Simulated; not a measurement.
PtPb (space group P6_3/mmc, No. 194): the end point of a relaxation at fixed volume with DFT PBE, scalar-relativistic, plane waves, PAW.

```cif
data_structure
_symmetry_space_group_name_H-M 'P 1'
_symmetry_Int_Tables_number 1
_cell_length_a 3.6438
_cell_length_b 3.6438
_cell_length_c 7.4380
_cell_angle_alpha 90.000
_cell_angle_beta 90.000
_cell_angle_gamma 120.000
_cell_volume 85.53
loop_
_atom_site_label
_atom_site_type_symbol
_atom_site_fract_x
_atom_site_fract_y
_atom_site_fract_z
_atom_site_occupancy
Pt1 Pt 0.33333 0.66667 0.25000 1
Pt2 Pt 0.66667 0.33333 0.75000 1
Pb1 Pb 0.00000 0.00000 0.00000 1
Pb2 Pb 0.00000 0.00000 0.50000 1
```

Bonds are taken as Pb–Pt below 3.2 Å; no other contact counts. Atoms with one bond or none are removed and atoms with two bonds are replaced by edges, until no such atom is left.

What net does this leave?

The result is a binodal (6,6)-connected, three-periodic net: Pt is a 6-connected node; Pb is a 6-connected node, in the ratio 1:1. It is the nia net, known from NiAs. It is a single net, without interpenetration.

```json
{"node": "Pt", "links": "6", "point symbol": "4⁹·6⁶", "coordination sequence": "6 18 42 74 114 162"}
{"node": "Pb", "links": "6", "point symbol": "4¹²·6³", "coordination sequence": "6 20 42 74 114 164"}
```

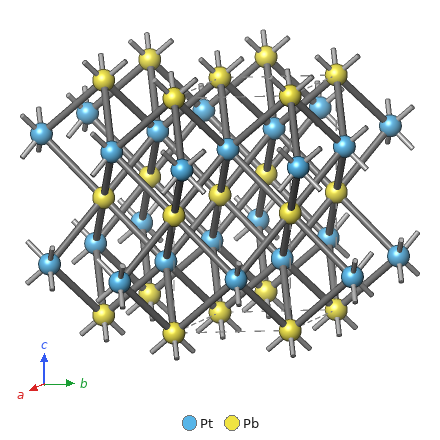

Nodes are coloured by element. Short stubs are edges that leave the cut-out.

The PBE fixed-volume relaxation behind this (4 atoms in its input) needed 32 s on one thread of Intel Xeon Platinum 8488C (Sapphire Rapids). Launch command: `dft run input.yaml --threads 1 --pin off --max-ram 2560MiB --backend cpu --events-out ev --progress --plain --runs-dir out`. The host was shared, and the program was a development build.
